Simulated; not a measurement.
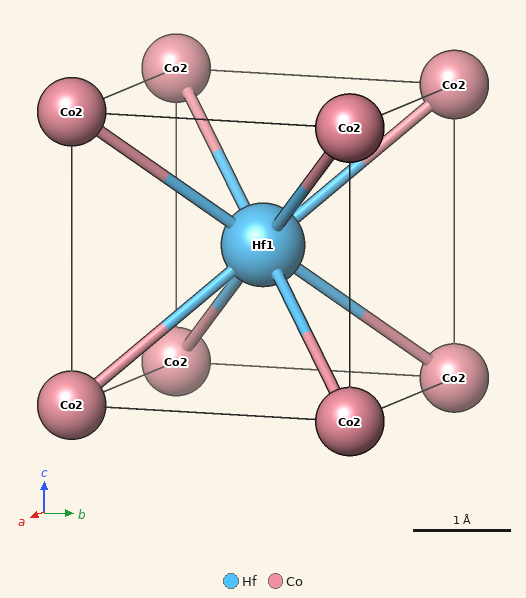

**Figure 1.** The input geometry (ball-and-stick view of the cell of the calculation, seen slightly off an axis; atoms are numbered from 1 in the order of the input). An atom can appear more than once, as a periodic image. Near neighbours in the periodic cell (some may lie outside the picture): Hf has 8 Co at 2.67 Å; Co has 8 Hf at 2.67 Å.

# Geometry relaxation of HfCo

System: HfCo (Pm-3m, 2 atoms in the cell).
Method: DFT LDA, scalar-relativistic, plane waves, PAW, no spin polarisation.

The structure derives from an entry of the Crystallography Open Database. Figures and captions count atoms from 1; the log counts them from 0 in places.

The input
```yaml
crystal:
  lattice:
    - [3.0806662733, 0.0, 0.0]
    - [0.0, 3.0806662733, 0.0]
    - [0.0, 0.0, 3.0806662733]
  atoms:
    - { symbol: Hf, position: [0.5, 0.5, 0.5] }
    - { symbol: Co, position: [0.0, 0.0, 0.0] }
basis:
  ecutwfc: 420
kpoints:
  mp_grid: { grid: [14, 14, 14] }
hamiltonian:
  xc: lda
scf:
  occupations: { method: gaussian, width: 0.1 }
output:
  forces: true
  stress: true
  eigenvalues: true
relax:
  adjacent_minimum: "off"
  f_tol: 0.005
  max_steps: 80
  cell: { stress_tol: 0.05 }
```

Launched with:
```bash
dft run input.yaml --threads 1 --pin off --max-ram 3072MiB --backend cpu --events-out ev --progress --plain --runs-dir out
```

Output
```
Engine: dft, aarch64-unknown-linux-gnu
Pseudopotentials: kind: paw
Pseudopotential: Hf, paw, valence charge 26, recommended cutoff 420 eV (normal), Hf.paw
Pseudopotential: Co, paw, valence charge 17, recommended cutoff 420 eV (normal), Co.paw
Functional definition: SPW92
  exchange = slater_x
  correlation = pw_c
Crystal: 2 atoms, lattice volume = 29.237 Å³
Basis set: ecut = 420 eV, 587 PW (Γ)
Bands: 26, of which v1, the nominal top of the filled ones, is band 22 counted from 1 (21 counted from 0)
Symmetry: 48 space group operations
Space group: Pm-3m (ITA 221), of the structure as read, at distance tolerance 3.1e-5 Å
k-points: 120 of 2744
Non-local potential: Hf, projectors of the file, l = 0: 3, l = 1: 2, l = 2: 2, l = 3: 3
Non-local potential: Co, projectors of the file, l = 0: 3, l = 1: 2, l = 2: 3, l = 3: 1
PAW form: soft (Blöchl's): semilocal exchange-correlation on the pseudo side does not see the compensation charge
PAW frozen core: Hf, regenerated for the run's functional, and the local potential with it (the file was generated under x = pbe(κ = 0.804, μ = 0.2195149727645171), c = pbe(β = 0.06672455060314922))
PAW frozen core: Co, regenerated for the run's functional, and the local potential with it (the file was generated under x = pbe(κ = 0.804, μ = 0.2195149727645171), c = pbe(β = 0.06672455060314922))
PAW one-centre angular grid: Hf, 590 points (default); XC on 64 Gauss nodes
PAW one-centre angular grid: Co, 590 points (default); XC on 64 Gauss nodes
Initial density: superposition of atomic densities (neutral atoms: chi_scale 0, normalization atom), corrected by the library's trained network
Initial wavefunctions: pseudopotential atomic-orbital guess
Functional: x = slater, c = lda
SCF iter   1: F=—  HF=-20540.471749 eV  |F-HF|=—  |Δ(HF+E_count)|=         —  Δρ=1.98e-2  dr2=7.32e-2  ethr=1.77e-3  ⟨swp⟩=4.6  Hψ=10723  notcnv=0
preconditioner: auto → Kerker (q_TF=auto, 2.909 Å⁻¹)  [metal: Δε(μ)=0.015 eV  Ē_g=14.136 eV  σ=0.100 eV  W_gap=0.08  n_scr=18 (ndim 8)  ℏωp=39.5 eV  f_vac=0.000  D(μ)=2.72/eV (n_scr^D=32)]
SCF iter   2: F=—  HF=-20540.467251 eV  |F-HF|=—  |Δ(HF+E_count)|=   4.50e-3  Δρ=8.14e-3  dr2=1.29e-2  ethr=1.70e-4  ⟨swp⟩=1.6  Hψ=4236  notcnv=0  defer=5
SCF iter   3: F=—  HF=-20540.466431 eV  |F-HF|=—  |Δ(HF+E_count)|=   8.21e-4  Δρ=1.84e-3  dr2=1.07e-3  ethr=3.01e-5  ⟨swp⟩=1.1  Hψ=3102  notcnv=0  defer=9
SCF iter   4: F=—  HF=-20540.466326 eV  |F-HF|=—  |Δ(HF+E_count)|=   1.04e-4  Δρ=5.78e-4  dr2=7.32e-5  ethr=2.48e-6  ⟨swp⟩=2.1  Hψ=4807  notcnv=0  defer=9
SCF iter   5: F=—  HF=-20540.466272 eV  |F-HF|=—  |Δ(HF+E_count)|=   5.36e-5  Δρ=2.32e-4  dr2=1.58e-5  ethr=1.70e-7  ⟨swp⟩=2.0  Hψ=4729  notcnv=0  defer=9
SCF iter   6: F=—  HF=-20540.466264 eV  |F-HF|=—  |Δ(HF+E_count)|=   8.14e-6  Δρ=5.23e-5  dr2=6.67e-7  ethr=3.68e-8  ⟨swp⟩=2.0  Hψ=5499  notcnv=0  defer=9
SCF iter   7: F=—  HF=-20540.466264 eV  |F-HF|=—  |Δ(HF+E_count)|=   5.82e-8  Δρ=3.11e-5  dr2=2.33e-7  ethr=2.33e-10  ⟨swp⟩=6.8  Hψ=15207  notcnv=0
SCF iter   8: F=-20540.466264 eV  HF=-20540.466264 eV  |F-HF|=9.90e-10  |Δ(HF+E_count)|=   3.92e-8  Δρ=2.93e-6  dr2=1.46e-9  ethr=2.33e-10  ⟨swp⟩=4.3  Hψ=10941  notcnv=0
SCF 1 converged in 8 iterations: F = -20540.466264 eV  dr2 = 1.46e-9
  greatest PAW one-centre occupation: 1.001 electrons in one spin orbital (limit 2), on the Co atom at site 1 (counted from 0), in its partial waves of l = 1
relax step   1: F+E_penalty+E_count = -20540.46626421 eV  Δ(F+E_penalty+E_count) = +0.000e0 eV  max|allowed force component| = 1.998e-29 eV/Å  Δτ_max = 0.0000 Å  P = -0.727 GPa  Ω = 29.237 Å³  (8 SCF iters, dr2 threshold 1.00e-7 eV, accepted)
Crystal: 2 atoms, lattice volume = 29.053 Å³
Initial density: handed on by an earlier stage of this run
Initial wavefunctions: those handed on with the density
iter 1 solved again at ethr=4.98e-6 eV; its pass at ethr=3.10e-3 eV (dr2=2.14e-3 eV) is discarded
SCF iter   1: F=—  HF=-20540.466694 eV  |F-HF|=—  |Δ(HF+E_count)|=         —  Δρ=3.07e-3  dr2=2.31e-3  ethr=4.98e-6  ⟨swp⟩=2.0  Hψ=13379  notcnv=0
preconditioner: auto → Kerker (q_TF=auto, 2.913 Å⁻¹)  [metal: Δε(μ)=0.010 eV  Ē_g=14.113 eV  σ=0.100 eV  W_gap=0.06  n_scr=18 (ndim 8)  ℏωp=39.6 eV  f_vac=0.000  D(μ)=2.63/eV (n_scr^D=26)]
SCF iter   2: F=—  HF=-20540.466578 eV  |F-HF|=—  |Δ(HF+E_count)|=   1.16e-4  Δρ=1.19e-3  dr2=4.15e-4  ethr=4.98e-6  ⟨swp⟩=1.0  Hψ=3120  notcnv=0
SCF iter   3: F=—  HF=-20540.466549 eV  |F-HF|=—  |Δ(HF+E_count)|=   2.81e-5  Δρ=1.49e-4  dr2=7.51e-6  ethr=9.64e-7  ⟨swp⟩=1.0  Hψ=3124  notcnv=0
SCF iter   4: F=—  HF=-20540.466546 eV  |F-HF|=—  |Δ(HF+E_count)|=   3.27e-6  Δρ=6.79e-5  dr2=1.28e-6  ethr=1.75e-8  ⟨swp⟩=2.0  Hψ=4935  notcnv=0
iter 5 did not close the SCF: its close was put off for the readings that it lacked (scf_convergence_deferred on its scf_iter line)
SCF iter   5: F=-20540.466545 eV  HF=-20540.466545 eV  |F-HF|=2.16e-7  |Δ(HF+E_count)|=   1.33e-6  Δρ=3.03e-5  dr2=1.85e-7  ethr=2.97e-9  ⟨swp⟩=2.2  Hψ=5591  notcnv=0
SCF iter   6: F=-20540.466545 eV  HF=-20540.466545 eV  |F-HF|=1.51e-8  |Δ(HF+E_count)|=   1.07e-7  Δρ=1.37e-5  dr2=4.12e-8  ethr=4.29e-10  ⟨swp⟩=3.3  Hψ=12958  notcnv=0
SCF 2 converged in 6 iterations: F = -20540.466545 eV  dr2 = 4.12e-8
relax step   2: F+E_penalty+E_count = -20540.46654465 eV  Δ(F+E_penalty+E_count) = -2.804e-4 eV  max|allowed force component| = 4.930e-30 eV/Å  Δτ_max = 0.0000 Å  P = +0.493 GPa  Ω = 29.053 Å³  energy of the carried Pulay correction = +1.427e-4 eV  (6 SCF iters, dr2 threshold 2.00e-7 eV, accepted)
Crystal: 2 atoms, lattice volume = 29.127 Å³
iter 1 solved again at ethr=7.70e-7 eV; its pass at ethr=3.10e-3 eV (dr2=3.31e-4 eV) is discarded
SCF iter   1: F=—  HF=-20540.466626 eV  |F-HF|=—  |Δ(HF+E_count)|=         —  Δρ=1.23e-3  dr2=3.72e-4  ethr=7.70e-7  ⟨swp⟩=2.0  Hψ=13082  notcnv=0
preconditioner: auto → Kerker (q_TF=auto, 2.911 Å⁻¹)  [metal: Δε(μ)=0.008 eV  Ē_g=14.108 eV  σ=0.100 eV  W_gap=0.05  n_scr=18 (ndim 8)  ℏωp=39.5 eV  f_vac=0.000  D(μ)=2.59/eV (n_scr^D=26)]
SCF iter   2: F=—  HF=-20540.466612 eV  |F-HF|=—  |Δ(HF+E_count)|=   1.33e-5  Δρ=4.74e-4  dr2=6.60e-5  ethr=7.70e-7  ⟨swp⟩=1.0  Hψ=3120  notcnv=0
SCF iter   3: F=—  HF=-20540.466601 eV  |F-HF|=—  |Δ(HF+E_count)|=   1.14e-5  Δρ=5.72e-5  dr2=1.00e-6  ethr=1.53e-7  ⟨swp⟩=1.0  Hψ=3125  notcnv=0
SCF iter   4: F=—  HF=-20540.466601 eV  |F-HF|=—  |Δ(HF+E_count)|=   2.30e-7  Δρ=2.61e-5  dr2=1.89e-7  ethr=2.33e-9  ⟨swp⟩=2.0  Hψ=5717  notcnv=0
iter 5 did not close the SCF: its close was put off for the readings that it lacked (scf_convergence_deferred on its scf_iter line)
SCF iter   5: F=-20540.466601 eV  HF=-20540.466601 eV  |F-HF|=3.81e-8  |Δ(HF+E_count)|=   2.14e-7  Δρ=1.13e-5  dr2=2.50e-8  ethr=4.39e-10  ⟨swp⟩=2.5  Hψ=5683  notcnv=0
SCF iter   6: F=-20540.466601 eV  HF=-20540.466601 eV  |F-HF|=1.87e-9  |Δ(HF+E_count)|=   1.87e-8  Δρ=4.72e-6  dr2=5.33e-9  ethr=5.81e-11  ⟨swp⟩=2.8  Hψ=11697  notcnv=0
SCF 3 converged in 6 iterations: F = -20540.466601 eV  dr2 = 5.33e-9
relax step   3: F+E_penalty+E_count = -20540.46660095 eV  Δ(F+E_penalty+E_count) = -5.630e-5 eV  max|allowed force component| = 2.432e-30 eV/Å  Δτ_max = 0.0000 Å  P = -0.002 GPa  Ω = 29.127 Å³  energy of the carried Pulay correction = +8.513e-5 eV  (6 SCF iters, dr2 threshold 2.00e-7 eV, accepted)
Initial wavefunctions: pseudopotential atomic-orbital guess (no wavefunctions were taken with the density)
iter 1 solved again at ethr=1.20e-8 eV; its pass at ethr=3.10e-3 eV (dr2=5.16e-6 eV) is discarded
SCF iter   1: F=—  HF=-20540.466519 eV  |F-HF|=—  |Δ(HF+E_count)|=         —  Δρ=1.88e-5  dr2=2.76e-8  ethr=1.20e-8  ⟨swp⟩=3.7  Hψ=21033  notcnv=0
preconditioner: auto → Kerker (q_TF=auto, 2.911 Å⁻¹)  [metal: Δε(μ)=0.007 eV  Ē_g=14.107 eV  σ=0.100 eV  W_gap=0.04  n_scr=18 (ndim 8)  ℏωp=39.5 eV  f_vac=0.000  D(μ)=2.60/eV (n_scr^D=26)]
SCF iter   2: F=—  HF=-20540.466520 eV  |F-HF|=—  |Δ(HF+E_count)|=   2.57e-7  Δρ=1.76e-5  dr2=5.06e-8  ethr=6.41e-11  ⟨swp⟩=2.1  Hψ=5727  notcnv=0
SCF iter   3: F=—  HF=-20540.466520 eV  |F-HF|=—  |Δ(HF+E_count)|=   9.01e-9  Δρ=3.54e-6  dr2=2.46e-9  ethr=6.41e-11  ⟨swp⟩=2.0  Hψ=4973  notcnv=0
SCF iter   4: F=—  HF=-20540.466520 eV  |F-HF|=—  |Δ(HF+E_count)|=   1.36e-9  Δρ=1.66e-6  dr2=4.13e-10  ethr=5.71e-12  ⟨swp⟩=2.9  Hψ=6162  notcnv=0
SCF iter   5: F=—  HF=-20540.466520 eV  |F-HF|=—  |Δ(HF+E_count)|=  4.07e-10  Δρ=7.70e-7  dr2=1.03e-10  ethr=1.00e-12  ⟨swp⟩=2.0  Hψ=5597  notcnv=0
SCF iter   6: F=—  HF=-20540.466520 eV  |F-HF|=—  |Δ(HF+E_count)|=  8.73e-11  Δρ=2.58e-7  dr2=1.45e-11  ethr=1.00e-12  ⟨swp⟩=5.0  Hψ=17100  notcnv=0
SCF iter   7: F=-20540.466520 eV  HF=-20540.466520 eV  |F-HF|=1.09e-11  |Δ(HF+E_count)|=  7.28e-12  Δρ=3.44e-8  dr2=2.26e-13  ethr=1.00e-12  ⟨swp⟩=5.8  Hψ=14110  notcnv=0
SCF 4 converged in 7 iterations: F = -20540.466520 eV  dr2 = 2.26e-13
relax step   4: F+E_penalty+E_count = -20540.46651973 eV  Δ(F+E_penalty+E_count) = +8.122e-5 eV  max|allowed force component| = 2.827e-30 eV/Å  Δτ_max = 0.0000 Å  P = -0.007 GPa  Ω = 29.127 Å³  stress off target by 6.98e-3 GPa  SCF on the basis re-selected at this cell (its energy is not comparable with the rows above)  (7 SCF iters)
```

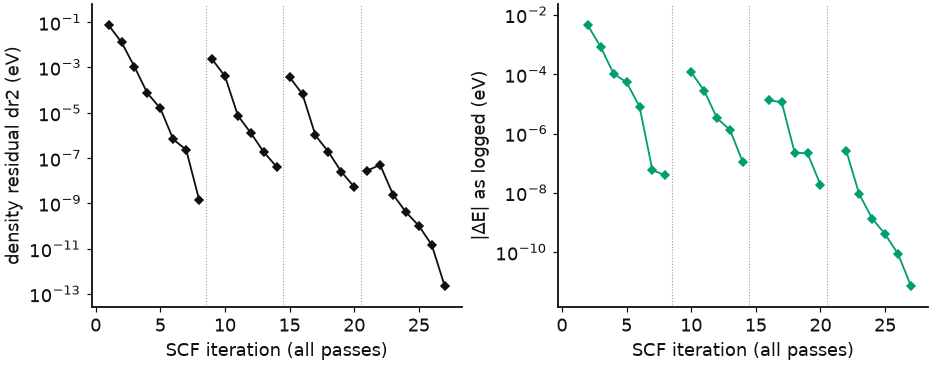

**Figure 2.** Convergence of the self-consistent field: density residual dr2 and size of the energy change against the SCF iteration. The dotted lines part the SCF passes of the relaxation: geometry steps, rejected trials and re-solves on a re-selected basis. The passes take 8, 6, 6 and 7 iterations.

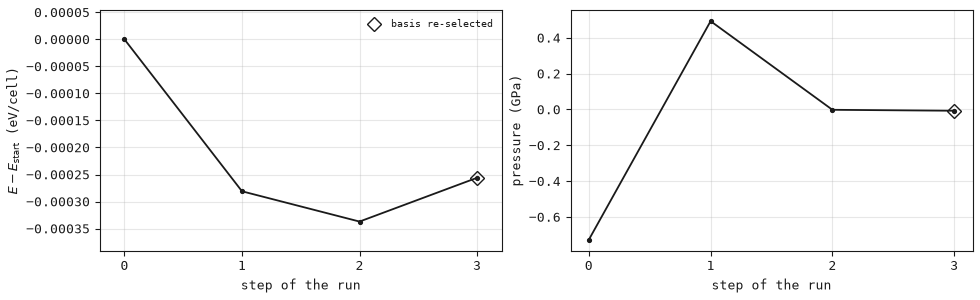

**Figure 3.** Progress of the relaxation, step by step (the first geometry is step 0 here and step 1 in the log). The energy falls by 0.3 meV per cell of the calculation in 2 geometry steps. All forces vanish by symmetry, so only the cell relaxes. Pressure: −0.73 GPa at the start and −0.01 GPa at the end. The atoms keep their places relative to the cell (all moves are under 0.005 Å). The volume changes by −0.4 %, with a = b = c 3.081 → 3.077 Å (−0.1 %). The space group stays Pm-3m (No. 221). A last SCF at the same geometry on a re-selected plane-wave basis shifts the energy by +0.1 meV per cell of the calculation.

```
basis re-selected at this cell: Δ(F+E_penalty+E_count) = +8.122e-5 eV, ΔP = -0.005 GPa vs the last step (what re-selecting the basis moved, of the pressure what is left beyond the Pulay correction that the steps carried, after the strain that the cell walked since its last selection, with what the two solves' SCF thresholds leave and, on support functions, any second-order correction that the steps lacked; it is no measure of the basis error at this ecutwfc). This SCF's stress stands 6.98e-3 GPa from its target on what of the cell is left free (relax.cell.stress_tol is 5.00e-2 GPa) and its largest allowed force component is 2.83e-30 eV/Å (relax.f_tol is 5.00e-3 eV/Å): within both
SCF converged after 7 iterations
Free energy (F): -20540.466520 eV
Harris-Foulkes:  -20540.466520 eV  (|F-HF|=1.09e-11)
Internal energy: -20540.453525 eV  (E = F + TS)
E sigma→0 (E₀):  -20540.460023 eV
Entropy (-TS):   -0.012994 eV (-6.497 meV/atom)
Fermi energy:    22.181315 eV
--- Per-component energies (eV) ---
  E_band       = -82.304719
  E_kinetic    = 888.092632
  E_local      = -7346.886730  (includes V_loc(G=0)·N_el)
  E_nonlocal   = -771.621547
  E_hartree    = 3353.240008
  E_xc         = -458.077284
  E_vxc        = -474.897290  (∫ρ·V_xc dr)
  E_paw        = -8142.170376  (= ΣΔE_a)
  E_vpaw       = 916.528114  (= ΣTr[D̂ρ^β])
  E_aug_tail   = 0.000051  (compensation charges beyond the density's cutoff)
  E_ewald      = -8065.905774
  E_core_change = 2.875493  (= ΣΔE_core)
  E_smearing   = -0.012994  (= −TS)
  E_closure    = -0.000000  (closes the sum)
  Σ components = -20540.466520   (vs F -20540.466520, Δ=0.00e0)
--- Forces (eV/Å), atoms counted from 1 ---
  atom   1  Hf    -0.00000000    -0.00000000    -0.00000000
  atom   2  Co    -0.00000000    -0.00000000     0.00000000
  max |Σ_I F_I| component: 5.39e-30 eV/Å
--- Stress (GPa, compression-positive) ---
       -0.006980       0.000000      -0.000000
        0.000000      -0.006980      -0.000000
       -0.000000      -0.000000      -0.006980
  P = ⅓ Tr σ = -0.0070 GPa (-0.070 kbar)
--- Band table (eV; the first three rows and the last of 120) ---
  k-point 0: bands = ["-71.8422", "-39.5295", "-35.5503", "-35.5503", "-35.5503", "-8.0006", "-8.0006", "-8.0006", "10.5042", "10.5042", "10.5042", "10.5210", "10.5210", "10.5210", "10.5402", "13.7272", "18.0540", "18.0540", "20.7287", "20.7287", "20.7287", "23.3762", "23.3762", "27.8933", "27.8933", "27.8933"]
  k-point 1: bands = ["-71.8422", "-39.5281", "-35.5509", "-35.5502", "-35.5502", "-8.0331", "-7.9983", "-7.9983", "10.5027", "10.5052", "10.5052", "10.5176", "10.5217", "10.5217", "10.5393", "13.8466", "18.1081", "18.1258", "20.7241", "20.7241", "20.7470", "23.3104", "23.4044", "27.4113", "27.4113", "27.8675"]
  k-point 2: bands = ["-71.8420", "-39.5244", "-35.5525", "-35.5500", "-35.5500", "-8.1231", "-7.9918", "-7.9918", "10.4986", "10.5073", "10.5073", "10.5086", "10.5244", "10.5244", "10.5369", "14.1933", "18.2681", "18.3224", "20.7133", "20.7133", "20.7991", "23.1163", "23.4608", "26.5018", "26.5018", "27.7944"]
  k-point 119: bands = ["-71.8391", "-39.4368", "-35.5644", "-35.5644", "-35.5644", "-8.4641", "-8.4641", "-8.4641", "10.4938", "10.4980", "10.4980", "10.4980", "10.5440", "10.5440", "10.5440", "19.4905", "19.4905", "19.4905", "20.1223", "20.1223", "20.1223", "21.5626", "21.5626", "27.4244", "29.5362", "29.5362"]
--- Relaxed structure (3 steps of the walk, 3 accepted, 1 SCFs on fresh bases) ---
  F+E_penalty+E_count = -20540.46651973 eV   max|allowed force component| = 2.827e-30 eV/Å   (the final SCF, on the basis selected at the relaxed cell)
  cell:  # Å, volume = 29.1268 Å³
    - [3.076789469830479, 4.81482486096809e-35, -8.024708101613482e-36]
    - [1.1234591342258874e-34, 3.076789469830479, 0.0]
    - [-8.024708101613482e-36, 0.0, 3.076789469830479]
  atoms:
    - { symbol: Hf, position: [0.5, 0.5, 0.5] }
    - { symbol: Co, position: [1.5629167309351714e-35, -9.76822956834593e-37, -9.768229568356294e-37] }
```

Trajectory as extended XYZ (Å, eV, eV/Å), 4 frames, from step=1 to step=4
```
2
Lattice="3.0807 0.0000 0.0000 0.0000 3.0807 0.0000 0.0000 0.0000 3.0807" Properties=species:S:1:pos:R:3:forces:R:3 step=1 energy=-20540.46626 pressure_GPa=-0.73
Hf    1.5403    1.5403    1.5403    0.0000   0.0000   0.0000
Co    0.0000    0.0000    0.0000    0.0000   0.0000   0.0000
2
Lattice="3.0742 0.0000 0.0000 0.0000 3.0742 0.0000 0.0000 0.0000 3.0742" Properties=species:S:1:pos:R:3:forces:R:3 step=2 energy=-20540.46654 pressure_GPa=0.49
Hf    1.5371    1.5371    1.5371    0.0000   0.0000   0.0000
Co    0.0000    0.0000    0.0000    0.0000   0.0000   0.0000
2
Lattice="3.0768 0.0000 0.0000 0.0000 3.0768 0.0000 0.0000 0.0000 3.0768" Properties=species:S:1:pos:R:3:forces:R:3 step=3 energy=-20540.46660 pressure_GPa=-0.00
Hf    1.5384    1.5384    1.5384    0.0000   0.0000   0.0000
Co    0.0000    0.0000    0.0000    0.0000   0.0000   0.0000
2
Lattice="3.0768 0.0000 0.0000 0.0000 3.0768 0.0000 0.0000 0.0000 3.0768" Properties=species:S:1:pos:R:3:forces:R:3 step=4 energy=-20540.46652 pressure_GPa=-0.01
Hf    1.5384    1.5384    1.5384    0.0000   0.0000   0.0000
Co    0.0000    0.0000    0.0000    0.0000   0.0000   0.0000
```

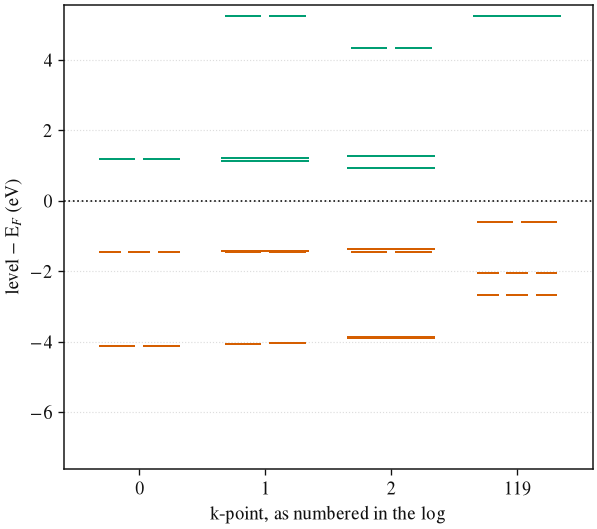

**Figure 4.** Kohn–Sham levels near the Fermi level (dotted) at the few k-points that the log prints; levels within 0.02 eV of each other stand side by side. The system is metallic on the full mesh.

Results in brief

```json
{"quantity": "outcome", "value": "converged"}
{"quantity": "space group (tolerance 0.01 Å)", "value": "Pm-3m (221)"}
{"quantity": "electrons treated", "value": "43"}
{"quantity": "free energy", "value": "−20540.4665 eV"}
{"quantity": "Fermi energy", "value": "22.181 eV"}
{"quantity": "gap on the k-point mesh", "value": "none (metallic)"}
{"quantity": "pressure", "value": "−0.01 GPa"}
{"quantity": "final volume", "value": "29.13 Å³"}
{"quantity": "largest force (length of the vector) at the end", "value": "under 0.001 eV/Å"}
{"quantity": "final cell", "value": "a = 3.077 Å, b = 3.077 Å, c = 3.077 Å, α = 90.00°, β = 90.00°, γ = 90.00°"}
{"quantity": "hardware", "value": "1 thread of Arm Neoverse V2, 24 GiB of memory available, shared host"}
{"quantity": "wall time", "value": "19 s"}
{"quantity": "peak memory", "value": "0.38 GiB"}
```

Remarks

The run has no spin polarisation, so a magnetic state may lie lower. Spin–orbit coupling is left out, which matters for Hf.
